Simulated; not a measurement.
## Geometry relaxation, with input and output: Fe7Co (part 1 of 3)

The run: geometry relaxation of Fe7Co (8 atoms in the cell). Method and program: DFT r2SCAN, scalar-relativistic, plane waves, PAW, spin-polarised.

The structure derives from a Materials Project entry. Figures and captions count atoms from 1; the log counts them from 0 in places.

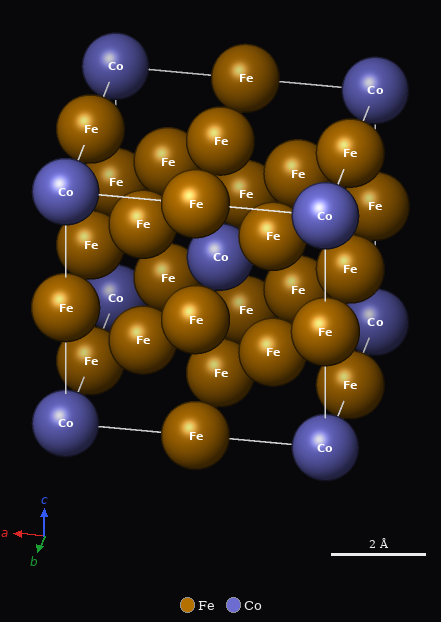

The input geometry (spheres-only view of the cell 2 times as large as that of the calculation, set on its symmetry axes, seen at an oblique angle). An atom can appear more than once, as a periodic image.

Input file:
```yaml
crystal:
  lattice:
    - [-2.843091375, 2.843091375, 2.843091375]
    - [2.843091375, -2.843091375, 2.843091375]
    - [2.843091375, 2.843091375, -2.843091375]
  atoms:
    - { symbol: Fe, position: [0.0, 0.5, 0.5], spin: 3.06 }
    - { symbol: Fe, position: [0.5, 0.5, 0.0], spin: 3.06 }
    - { symbol: Fe, position: [0.5, 0.0, 0.5], spin: 3.06 }
    - { symbol: Fe, position: [0.0, 0.0, 0.5], spin: 3.13 }
    - { symbol: Fe, position: [0.0, 0.5, 0.0], spin: 3.13 }
    - { symbol: Fe, position: [0.5, 0.0, 0.0], spin: 3.13 }
    - { symbol: Fe, position: [0.5, 0.5, 0.5], spin: 3.13 }
    - { symbol: Co, position: [0.0, 0.0, 0.0], spin: 2.18 }
basis:
  ecutwfc: 500
kpoints:
  mp_grid: { grid: [10, 10, 10] }
hamiltonian:
  xc: r2scan
scf:
  occupations: { method: gaussian, width: 0.1 }
output:
  forces: true
  stress: true
  eigenvalues: true
  populations: true
  write_density: true
  write_potential: true
  elf: true
  volumetric_format: npy
magnetization:
  spin_polarized: true
relax:
  adjacent_minimum: "off"
  f_tol: 0.005
  max_steps: 80
  cell: { stress_tol: 0.05 }
```

Launch command:
```bash
dft run input.yaml --threads 2 --pin off --max-ram 5120MiB --backend cpu --events-out ev --progress --plain --runs-dir out
```

Output:
```
Engine: dft, x86_64-unknown-linux-gnu
Pseudopotentials: kind: paw
Pseudopotential: Fe, paw, valence charge 16, recommended cutoff 500 eV (meta_gga), Fe.paw
Pseudopotential: Co, paw, valence charge 17, recommended cutoff 500 eV (meta_gga), Co.paw
Functional definition: r2SCAN
  parameter k0 = 0.174
  parameter k1 = 0.065
  parameter a1 = 4.9479
  exchange = r2scan_x(k0 = k0, k1 = k1, a1 = a1)
  correlation = r2scan_c
Crystal: 8 atoms, lattice volume = 91.925 Å³
Basis set: ecut = 500 eV, 2315 PW (Γ), exchange–correlation on 144×144×144 points (64 copies of the dense FFT grid, shifted against one another)
Bands: 92, of which v1, the nominal top of the filled ones, is band 65 counted from 1 (64 counted from 0)
Symmetry: 48 space group operations
Space group: Im-3m (ITA 229), of the structure as read, at distance tolerance 4.5e-5 Å
Magnetic group: BNS 229.140 (UNI 1642), of the structure as read, at distance tolerance 4.5e-5 Å
k-points: 47 of 1000
Non-local potential: Fe, projectors of the file, l = 0: 3, l = 1: 2, l = 2: 3, l = 3: 1
Non-local potential: Co, projectors of the file, l = 0: 3, l = 1: 2, l = 2: 3, l = 3: 1
PAW form: soft (Blöchl's): semilocal exchange-correlation on the pseudo side does not see the compensation charge
PAW frozen core: Fe, regenerated for the run's functional (the file was generated under x = pbe(κ = 0.804, μ = 0.2195149727645171), c = pbe(β = 0.06672455060314922))
PAW frozen core: Co, regenerated for the run's functional (the file was generated under x = pbe(κ = 0.804, μ = 0.2195149727645171), c = pbe(β = 0.06672455060314922))
PAW one-centre angular grid: Fe, 590 points (default); XC on 160 Gauss nodes
PAW one-centre angular grid: Co, 590 points (default); XC on 160 Gauss nodes
Initial density: superposition of atomic densities (chi_scale 0.1, normalization cell)
Starting moments: Σ|m| = 23.88 μB on 8 of 8 sites
Initial wavefunctions: pseudopotential atomic-orbital guess
Functional: x = r2scan, c = r2scan; τ floored in thin density (d = 2e-4 eV/Å³)
SCF iter   1: F=—  HF=-36530.194732 eV  |F-HF|=—  |Δ(HF+E_count)|=         —  Δρ=8.04e-2 (↑3.32e-2 ↓8.04e-2)  dr2=7.16e0  dr2_τ=4.83e-2  dr2_m=7.43e-1  M=21.587 μB ∫|m|=22.333 μB  β_m=1.00  ethr=3.10e-3  ⟨swp⟩=5.3  Hψ=28590  notcnv=0  defer=101
Mixer restart at iter 1: flushing history
preconditioner: auto → Kerker (q_TF=auto, 2.887 Å⁻¹)  [metal: Δε(μ)=0.002 eV  Ē_g=9.349 eV  σ=0.100 eV  W_gap=0.01  n_scr=42 (ndim 8)  ℏωp=31.2 eV  f_vac=0.000  D(μ)=6.40/eV (n_scr^D=78)]
spin=Collinear: Kerker preconditioning applied to the charge; magnetization (m = ρ↑ − ρ↓) channel mixes plain (no charge-response kernel on spin).
SCF iter   2: F=—  HF=-36529.635391 eV  |F-HF|=—  |Δ(HF+E_count)|=   5.59e-1  Δρ=3.06e-2 (↑9.25e-3 ↓3.06e-2)  dr2=9.49e-1  dr2_τ=3.64e-2  dr2_m=1.42e-1  M=21.108 μB ∫|m|=22.860 μB  β_m=1.00  ethr=3.10e-3  ⟨swp⟩=2.5  Hψ=14854  notcnv=0  defer=1045  κ⁻¹=1.0e0(r=1)
SCF iter   3: F=—  HF=-36531.067021 eV  |F-HF|=—  |Δ(HF+E_count)|=    1.43e0  Δρ=9.14e-3 (↑7.56e-3 ↓9.14e-3)  dr2=7.25e-2  dr2_τ=3.50e-3  dr2_m=4.53e-3  M=20.727 μB ∫|m|=23.069 μB  β_m=1.00  ethr=7.36e-4  ⟨swp⟩=2.1  Hψ=12699  notcnv=0  defer=1052  κ⁻¹=4.6e-2(r=2)
SCF iter   4: F=—  HF=-36532.009265 eV  |F-HF|=—  |Δ(HF+E_count)|=         —  Δρ=8.83e-3 (↑5.68e-3 ↓8.83e-3)  dr2=4.95e-2  dr2_τ=1.99e-3  dr2_m=6.75e-3  M=20.529 μB ∫|m|=22.923 μB  β_m=1.00  ethr=5.62e-5  ⟨swp⟩=2.8  Hψ=15995  notcnv=0  defer=1078
Mixer restart at iter 4: flushing history
SCF iter   5: F=—  HF=-36532.549085 eV  |F-HF|=—  |Δ(HF+E_count)|=   5.40e-1  Δρ=7.20e-3 (↑5.11e-3 ↓7.20e-3)  dr2=4.58e-2  dr2_τ=1.45e-3  dr2_m=1.90e-3  M=20.423 μB ∫|m|=22.869 μB  β_m=1.00  ethr=3.84e-5  ⟨swp⟩=2.6  Hψ=16770  notcnv=0  defer=1078  κ⁻¹=1.0e0(r=1)
SCF iter   6: F=—  HF=-36532.886964 eV  |F-HF|=—  |Δ(HF+E_count)|=   3.38e-1  Δρ=6.10e-3 (↑4.53e-3 ↓6.10e-3)  dr2=4.25e-2  dr2_τ=1.05e-3  dr2_m=9.15e-4  M=20.344 μB ∫|m|=22.831 μB  β_m=1.00  ethr=3.55e-5  ⟨swp⟩=2.1  Hψ=12704  notcnv=0  defer=1078  κ⁻¹=3.4e-2(r=2)
SCF iter   7: F=—  HF=-36533.265995 eV  |F-HF|=—  |Δ(HF+E_count)|=   3.79e-1  Δρ=2.37e-3 (↑1.73e-3 ↓2.37e-3)  dr2=9.09e-3  dr2_τ=1.62e-4  dr2_m=2.76e-4  M=20.216 μB ∫|m|=22.764 μB  β_m=1.00  ethr=3.30e-5  ⟨swp⟩=2.3  Hψ=16380  notcnv=0  defer=1078  κ⁻¹=8.1e-3(r=3)
SCF iter   8: F=—  HF=-36533.287132 eV  |F-HF|=—  |Δ(HF+E_count)|=   2.11e-2  Δρ=8.12e-4 (↑8.12e-4 ↓7.84e-4)  dr2=6.92e-4  dr2_τ=1.32e-5  dr2_m=4.95e-5  M=20.199 μB ∫|m|=22.744 μB  β_m=1.00  ethr=7.05e-6  ⟨swp⟩=2.0  Hψ=12085  notcnv=0  defer=1078  κ⁻¹=3.0e-3(r=4)
SCF iter   9: F=—  HF=-36533.289627 eV  |F-HF|=—  |Δ(HF+E_count)|=   2.50e-3  Δρ=6.14e-4 (↑5.48e-4 ↓6.14e-4)  dr2=4.83e-4  dr2_τ=1.09e-5  dr2_m=4.02e-6  M=20.196 μB ∫|m|=22.742 μB  β_m=1.00  ethr=5.37e-7  ⟨swp⟩=2.0  Hψ=14465  notcnv=0  defer=1078  κ⁻¹=1.1e-3(r=5)
SCF iter  10: F=—  HF=-36533.294238 eV  |F-HF|=—  |Δ(HF+E_count)|=   4.61e-3  Δρ=2.83e-4 (↑2.13e-4 ↓2.83e-4)  dr2=1.69e-4  dr2_τ=9.39e-7  dr2_m=7.59e-6  M=20.186 μB ∫|m|=22.740 μB  β_m=1.00  ethr=3.74e-7  ⟨swp⟩=2.0  Hψ=14738  notcnv=0  defer=1078  κ⁻¹=2.9e-4(r=6)
SCF iter  11: F=—  HF=-36533.294666 eV  |F-HF|=—  |Δ(HF+E_count)|=   4.28e-4  Δρ=1.17e-4 (↑1.09e-4 ↓1.17e-4)  dr2=4.65e-5  dr2_τ=5.50e-7  dr2_m=2.39e-7  M=20.182 μB ∫|m|=22.736 μB  β_m=1.00  ethr=1.31e-7  ⟨swp⟩=2.0  Hψ=14352  notcnv=0  defer=1078  κ⁻¹=2.2e-4(r=7)
SCF iter  12: F=—  HF=-36533.294660 eV  |F-HF|=—  |Δ(HF+E_count)|=   6.00e-6  Δρ=9.97e-5 (↑7.29e-5 ↓9.97e-5)  dr2=1.20e-5  dr2_τ=3.43e-7  dr2_m=2.60e-7  M=20.181 μB ∫|m|=22.736 μB  β_m=1.00  ethr=3.61e-8  ⟨swp⟩=2.0  Hψ=14667  notcnv=0  defer=1078  κ⁻¹=1.4e-4(r=8)
SCF iter  13: F=—  HF=-36533.294676 eV  |F-HF|=—  |Δ(HF+E_count)|=   1.63e-5  Δρ=8.08e-5 (↑4.67e-5 ↓8.08e-5)  dr2=6.87e-6  dr2_τ=1.95e-7  dr2_m=3.96e-7  M=20.181 μB ∫|m|=22.736 μB  β_m=1.00  ethr=9.28e-9  ⟨swp⟩=2.0  Hψ=11517  notcnv=0  defer=1078  κ⁻¹=2.7e-5(r=8)
SCF iter  14: F=—  HF=-36536.793019 eV  |F-HF|=—  |Δ(HF+E_count)|=         —  Δρ=1.71e-1 (↑1.71e-1 ↓1.69e-1)  dr2=7.12e-2  dr2_τ=2.34e-1  dr2_m=2.42e1  M=16.721 μB ∫|m|=21.393 μB  β_m=1.00  ethr=5.33e-9  ⟨swp⟩=2.0  Hψ=14713  notcnv=0  defer=1078
Mixer restart at iter 14: flushing history
SCF iter  15: F=—  HF=-36531.688273 eV  |F-HF|=—  |Δ(HF+E_count)|=    5.10e0  Δρ=1.76e-2 (↑1.60e-2 ↓1.76e-2)  dr2=3.77e-2  dr2_τ=2.36e-3  dr2_m=2.32e-1  M=16.544 μB ∫|m|=21.498 μB  β_m=1.00  ethr=3.88e-5  ⟨swp⟩=3.8  Hψ=22932  notcnv=0  defer=1090
SCF iter  16: F=—  HF=-36531.685748 eV  |F-HF|=—  |Δ(HF+E_count)|=   2.53e-3  Δρ=4.28e-3 (↑4.28e-3 ↓3.59e-3)  dr2=3.37e-2  dr2_τ=3.24e-4  dr2_m=9.71e-3  M=16.502 μB ∫|m|=21.500 μB  β_m=1.00  ethr=2.92e-5  ⟨swp⟩=2.1  Hψ=15555  notcnv=0  defer=1116  κ⁻¹=1.0e0(r=1)
SCF iter  17: F=—  HF=-36531.692891 eV  |F-HF|=—  |Δ(HF+E_count)|=   7.14e-3  Δρ=2.31e-3 (↑2.31e-3 ↓1.79e-3)  dr2=2.55e-2  dr2_τ=4.30e-5  dr2_m=1.16e-3  M=16.476 μB ∫|m|=21.509 μB  β_m=1.00  ethr=2.61e-5  ⟨swp⟩=1.9  Hψ=8892  notcnv=0  defer=1130  κ⁻¹=7.2e-3(r=2)
SCF iter  18: F=—  HF=-36531.704660 eV  |F-HF|=—  |Δ(HF+E_count)|=   1.18e-2  Δρ=1.40e-3 (↑1.40e-3 ↓1.10e-3)  dr2=4.26e-3  dr2_τ=4.86e-5  dr2_m=5.29e-4  M=16.422 μB ∫|m|=21.551 μB  β_m=1.00  ethr=1.98e-5  ⟨swp⟩=2.0  Hψ=15959  notcnv=0  defer=1136  κ⁻¹=2.2e-3(r=3)
SCF iter  19: F=—  HF=-36531.703412 eV  |F-HF|=—  |Δ(HF+E_count)|=         —  Δρ=1.01e-3 (↑9.63e-4 ↓1.01e-3)  dr2=1.64e-3  dr2_τ=4.35e-5  dr2_m=3.76e-5  M=16.413 μB ∫|m|=21.569 μB  ethr=3.30e-6  ⟨swp⟩=2.0  Hψ=15485  notcnv=0  defer=1136
Mixer restart at iter 19: flushing history
SCF iter  20: F=—  HF=-36533.294683 eV  |F-HF|=—  |Δ(HF+E_count)|=         —  Δρ=2.97e-5 (↑1.95e-5 ↓2.97e-5)  dr2=1.31e-6  dr2_τ=2.06e-8  dr2_m=1.50e-7  M=20.181 μB ∫|m|=22.736 μB  β_m=1.00  ethr=5.33e-9  ⟨swp⟩=3.3  Hψ=22339  notcnv=0  defer=744
SCF iter  21: F=—  HF=-36533.294684 eV  |F-HF|=—  |Δ(HF+E_count)|=   9.70e-7  Δρ=1.48e-5 (↑1.40e-5 ↓1.48e-5)  dr2=2.06e-7  dr2_τ=7.68e-9  dr2_m=2.58e-8  M=20.182 μB ∫|m|=22.736 μB  β_m=1.00  ethr=1.01e-9  ⟨swp⟩=1.7  Hψ=12027  notcnv=0  defer=744  κ⁻¹=1.0e0(r=1)
SCF iter  22: F=—  HF=-36533.294684 eV  |F-HF|=—  |Δ(HF+E_count)|=   6.61e-7  Δρ=1.06e-5 (↑1.03e-5 ↓1.06e-5)  dr2=1.16e-7  dr2_τ=6.37e-9  dr2_m=2.40e-9  M=20.182 μB ∫|m|=22.736 μB  β_m=1.00  ethr=1.60e-10  ⟨swp⟩=2.0  Hψ=14258  notcnv=0  defer=744  κ⁻¹=2.8e-2(r=2)
SCF iter  23: F=—  HF=-36533.294685 eV  |F-HF|=—  |Δ(HF+E_count)|=   7.22e-7  Δρ=6.37e-6 (↑5.90e-6 ↓6.37e-6)  dr2=5.07e-8  dr2_τ=1.41e-9  dr2_m=5.29e-10  M=20.182 μB ∫|m|=22.736 μB  β_m=1.00  ethr=8.98e-11  ⟨swp⟩=2.0  Hψ=14686  notcnv=0  defer=744  κ⁻¹=4.6e-3(r=3)
SCF iter  24: F=—  HF=-36533.294685 eV  |F-HF|=—  |Δ(HF+E_count)|=   2.23e-7  Δρ=4.75e-6 (↑2.80e-6 ↓4.75e-6)  dr2=4.25e-8  dr2_τ=2.28e-10  dr2_m=1.62e-9  M=20.182 μB ∫|m|=22.736 μB  β_m=1.00  ethr=3.93e-11  ⟨swp⟩=2.0  Hψ=14723  notcnv=0  defer=744  κ⁻¹=1.0e-3(r=4)
SCF iter  25: F=-36533.294685 eV  HF=-36533.294685 eV  |F-HF|=5.34e-9  |Δ(HF+E_count)|=   2.21e-8  Δρ=1.97e-6 (↑1.97e-6 ↓1.63e-6)  dr2=1.03e-8  dr2_τ=8.08e-11  dr2_m=1.92e-10  M=20.182 μB ∫|m|=22.736 μB  ethr=3.29e-11  ⟨swp⟩=12.5  Hψ=64830  notcnv=0
SCF 1 converged in 25 iterations: F = -36533.294685 eV  dr2 = 1.03e-8
  greatest PAW one-centre occupation: 1.005 electrons in one spin orbital (limit 2), on the Fe atom at site 5 (counted from 0), in its partial waves of l = 1
relax step   1: F+E_penalty+E_count = -36533.29468520 eV  Δ(F+E_penalty+E_count) = +0.000e0 eV  max|allowed force component| = 5.314e-29 eV/Å  Δτ_max = 0.0000 Å  P = +1.654 GPa  Ω = 91.925 Å³  (25 SCF iters, dr2 threshold 1.00e-7 eV, accepted)
Crystal: 8 atoms, lattice volume = 92.413 Å³
Initial density: handed on by an earlier stage of this run
Starting moments: Σ|m| = 23.88 μB on 8 of 8 sites; this step starts from the density that it was given
Initial wavefunctions: those handed on with the density
iter 1 solved again at ethr=1.64e-6 eV; its pass at ethr=3.10e-3 eV (dr2=2.11e-3 eV) is discarded
SCF iter   1: F=—  HF=-36533.293826 eV  |F-HF|=—  |Δ(HF+E_count)|=         —  Δρ=1.47e-3 (↑1.47e-3 ↓6.32e-4)  dr2=2.32e-3  dr2_τ=1.01e-3  dr2_m=2.77e-4  M=20.190 μB ∫|m|=22.788 μB  β_m=1.00  ethr=1.64e-6  ⟨swp⟩=2.1  Hψ=33843  notcnv=0
preconditioner: auto → Kerker (q_TF=auto, 1.966 Å⁻¹)  [metal: Δε(μ)=0.019 eV  Ē_g=9.497 eV  σ=0.100 eV  W_gap=0.11  n_scr=12 (ndim 8)  ℏωp=31.1 eV  f_vac=0.000  D(μ)=5.26/eV (n_scr^D=54)]
spin=Collinear: Kerker preconditioning applied to the charge; magnetization (m = ρ↑ − ρ↓) channel mixes plain (no charge-response kernel on spin).
SCF iter   2: F=—  HF=-36533.296747 eV  |F-HF|=—  |Δ(HF+E_count)|=   2.92e-3  Δρ=3.48e-4 (↑2.50e-4 ↓3.48e-4)  dr2=7.06e-5  dr2_τ=1.34e-5  dr2_m=5.50e-5  M=20.189 μB ∫|m|=22.774 μB  β_m=1.00  ethr=1.64e-6  ⟨swp⟩=2.3  Hψ=14551  notcnv=0  κ⁻¹=1.0e0(r=1)
SCF iter   3: F=—  HF=-36533.296909 eV  |F-HF|=—  |Δ(HF+E_count)|=   1.62e-4  Δρ=1.20e-4 (↑1.20e-4 ↓9.96e-5)  dr2=1.52e-5  dr2_τ=5.52e-7  dr2_m=1.06e-6  M=20.190 μB ∫|m|=22.773 μB  β_m=1.00  ethr=5.48e-8  ⟨swp⟩=2.0  Hψ=13663  notcnv=0  κ⁻¹=2.3e-2(r=2)
SCF iter   4: F=—  HF=-36533.297063 eV  |F-HF|=—  |Δ(HF+E_count)|=   1.55e-4  Δρ=9.02e-5 (↑7.72e-5 ↓9.02e-5)  dr2=7.26e-6  dr2_τ=2.37e-7  dr2_m=9.47e-8  M=20.191 μB ∫|m|=22.773 μB  β_m=1.00  ethr=1.18e-8  ⟨swp⟩=2.0  Hψ=13068  notcnv=0  κ⁻¹=5.9e-4(r=3)
SCF iter   5: F=—  HF=-36533.297217 eV  |F-HF|=—  |Δ(HF+E_count)|=   1.53e-4  Δρ=6.57e-5 (↑6.57e-5 ↓6.04e-5)  dr2=7.06e-6  dr2_τ=5.17e-8  dr2_m=2.52e-8  M=20.192 μB ∫|m|=22.774 μB  β_m=1.00  ethr=5.63e-9  ⟨swp⟩=2.0  Hψ=14731  notcnv=0  κ⁻¹=6.9e-5(r=4)
SCF iter   6: F=—  HF=-36533.297292 eV  |F-HF|=—  |Δ(HF+E_count)|=   7.50e-5  Δρ=5.05e-5 (↑5.05e-5 ↓3.66e-5)  dr2=4.03e-6  dr2_τ=2.23e-8  dr2_m=6.46e-8  M=20.193 μB ∫|m|=22.775 μB  β_m=1.00  ethr=5.47e-9  ⟨swp⟩=2.1  Hψ=11925  notcnv=0  κ⁻¹=1.4e-5(r=5)
SCF iter   7: F=—  HF=-36533.297380 eV  |F-HF|=—  |Δ(HF+E_count)|=   8.79e-5  Δρ=9.24e-6 (↑5.76e-6 ↓9.24e-6)  dr2=1.69e-7  dr2_τ=1.72e-9  dr2_m=7.14e-9  M=20.195 μB ∫|m|=22.776 μB  β_m=1.00  ethr=3.12e-9  ⟨swp⟩=2.0  Hψ=14761  notcnv=0  κ⁻¹=1.1e-6(r=6)
SCF iter   8: F=—  HF=-36533.297386 eV  |F-HF|=—  |Δ(HF+E_count)|=   6.71e-6  Δρ=7.03e-6 (↑4.44e-6 ↓7.03e-6)  dr2=9.49e-8  dr2_τ=8.56e-10  dr2_m=3.84e-9  M=20.195 μB ∫|m|=22.776 μB  β_m=1.00  ethr=1.31e-10  ⟨swp⟩=2.1  Hψ=14701  notcnv=0  κ⁻¹=1.0e-6(r=7)
SCF iter   9: F=—  HF=-36533.297396 eV  |F-HF|=—  |Δ(HF+E_count)|=   9.68e-6  Δρ=2.32e-6 (↑2.14e-6 ↓2.32e-6)  dr2=9.36e-9  dr2_τ=1.15e-10  dr2_m=1.08e-9  M=20.196 μB ∫|m|=22.776 μB  β_m=1.00  ethr=7.36e-11  ⟨swp⟩=3.0  Hψ=16997  notcnv=0  κ⁻¹=3.1e-7(r=8)
SCF iter  10: F=-36533.297396 eV  HF=-36533.297396 eV  |F-HF|=5.45e-8  |Δ(HF+E_count)|=   4.42e-7  Δρ=6.68e-6 (↑1.51e-6 ↓6.68e-6)  dr2=6.05e-8  dr2_τ=3.22e-10  dr2_m=6.45e-9  M=20.196 μB ∫|m|=22.777 μB  ethr=7.26e-12  ⟨swp⟩=6.0  Hψ=52324  notcnv=0
SCF 2 converged in 10 iterations: F = -36533.297396 eV  dr2 = 6.05e-8
  greatest PAW one-centre occupation: 1.005 electrons in one spin orbital (limit 2), on the Fe atom at site 4 (counted from 0), in its partial waves of l = 1
relax step   2: F+E_penalty+E_count = -36533.29739630 eV  Δ(F+E_penalty+E_count) = -2.711e-3 eV  max|allowed force component| = 3.376e-28 eV/Å  Δτ_max = 0.0000 Å  P = +0.540 GPa  Ω = 92.413 Å³  energy of the carried Pulay correction = -6.278e-4 eV  (10 SCF iters, dr2 threshold 8.00e-7 eV, accepted)
```

Run time: a run of the r2SCAN cell relaxation behind this (8 atoms in its input) took 7 min (wall time) on 2 threads of AMD EPYC 7R43 (Zen 3), with a peak memory of 1.6 GiB. The host was shared, and the program was a development build.
